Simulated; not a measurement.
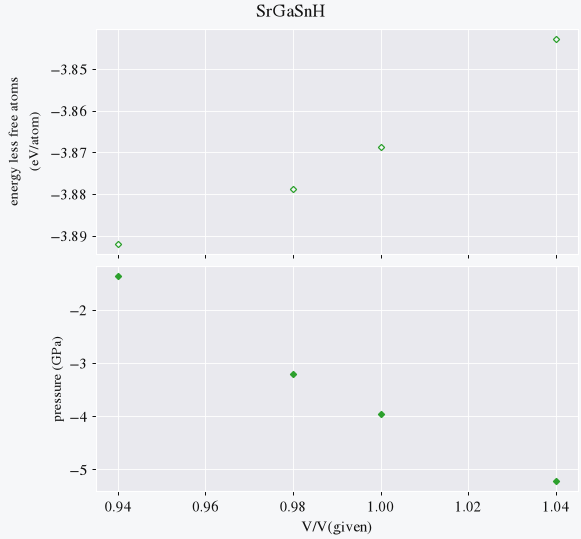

The plot gives the computed energy less free atoms and pressure against V/V(given) for SrGaSnH, space group P3m1 (No. 156).

Cell as given: a = 4.483 Å, b = 4.483 Å, c = 5.191 Å, α = 90.00°, β = 90.00°, γ = 120.00°; 4 atoms.

Calculation: periodic Kohn-Sham DFT of a crystal at fixed atoms, scaled to the stated factor times the given cell; pressure positive in compression, energy less spherical unpolarised free atoms. Level: LDA.

```json
{"setting": "method", "value": "all-electron LAPW"}
{"setting": "relativity", "value": "scalar"}
{"setting": "k mesh", "value": "7×7×5"}
{"setting": "occupations", "value": "Fermi–Dirac"}
{"setting": "smearing width", "value": "0.03 eV"}
{"setting": "basis error target", "value": "1 (meV/atom)"}
{"setting": "nucleus", "value": "Gaussian"}
```

V(given) is 22.59 Å³/atom.

The point at V/V(given) 1.01 is left out of the plot. What does the calculation give there?

```json
{"V/V(given)": "1.01", "energy less free atoms (eV/atom)": "-3.8630", "pressure (GPa)": "-4.304"}
```

Caveats: small gap, it may come from the mesh; the volumes run don't bracket the minimum of the energy, so any equilibrium value is extrapolated; the atomic fractions, and in a volume scan the shape, are frozen while scaling, which makes layered, chain and framework solids too stiff.

Cost: 5 timed runs behind this (inputs of 4 atoms) needed 47 to 62 s of wall time each (median 51 s), on one thread of Intel Xeon 6975P-C (Granite Rapids). Launch command: `dft run input.yaml --threads 1 --pin off --max-ram 4096MiB --backend cpu --events-out ev --progress --plain --runs-dir out`. The hosts were shared with other jobs. The program was a development build.
